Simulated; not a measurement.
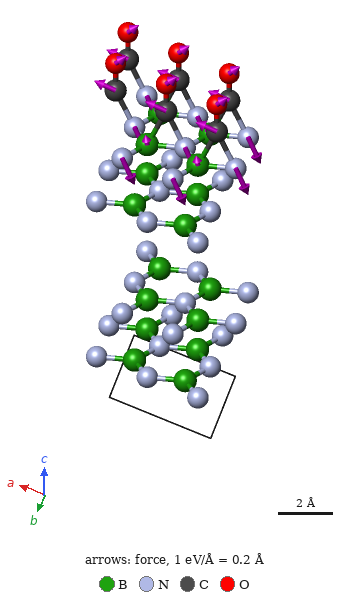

Starting geometry of a slab of composition B₄CN₄O (cut from the P6_3/mmc phase) with the computed forces as purple arrows. A ball-and-stick model of the 2 × 2 repeat of the cell, outlined in the plane, without the vacuum, seen from a free direction.

Case: CO put at a bridge N-B site. The slab is the (0 0 1) face of BN with CO on it. 4 atoms are held fixed.

Method: DFT PBE+D3(BJ), scalar-relativistic, plane waves, PAW. Set-up: plane-wave cutoff 420 eV; k-point mesh 12 × 12 × 1; occupations gaussian; smearing width 0.05 eV; no spin polarisation; dipole correction; atoms relaxed in a fixed cell; force threshold 0.03 eV/Å; at most 70 steps.

Is this structure relaxed? If not, where do the atoms go?

It isn't relaxed: the largest force vector, on an N atom, is 5.94 eV/Å. The final displacements follow the starting forces only in part (cosine between the two patterns 0.34). After 14 geometry steps the energy has fallen by 3.135 eV per cell of the calculation. Largest force component: 5.4 eV/Å at the start, 0.011 eV/Å at the end. The largest moves, 1.82 Å, are those of C and O atoms. Largest moves by element: C 1.82 Å, O 1.80 Å, B 0.16 Å, N 0.16 Å. The lattice vectors keep their values. Some distances before and after: C–N 1.665 → 3.523 Å, B–C 1.665 → 3.235 Å, C–O 1.150 → 1.134 Å. Near contacts open, among them: B–C (1.67 → 3.24 Å), C–N (1.67 → 3.52 Å).

Limits of the set-up: the periodic images lie only 2.5 Å apart, so the values are limited by the cell's size.

The PBE+D3(BJ) relaxation behind this (10 atoms in its input) took 3.3 min of wall time on 2 threads of Arm Neoverse V2, with a peak memory of 0.51 GiB. Launch command: `dft run input.yaml --threads 2 --pin off --max-ram 5120MiB --backend cpu --events-out ev --progress --plain --runs-dir out`. The host was shared, and the program was a development build.
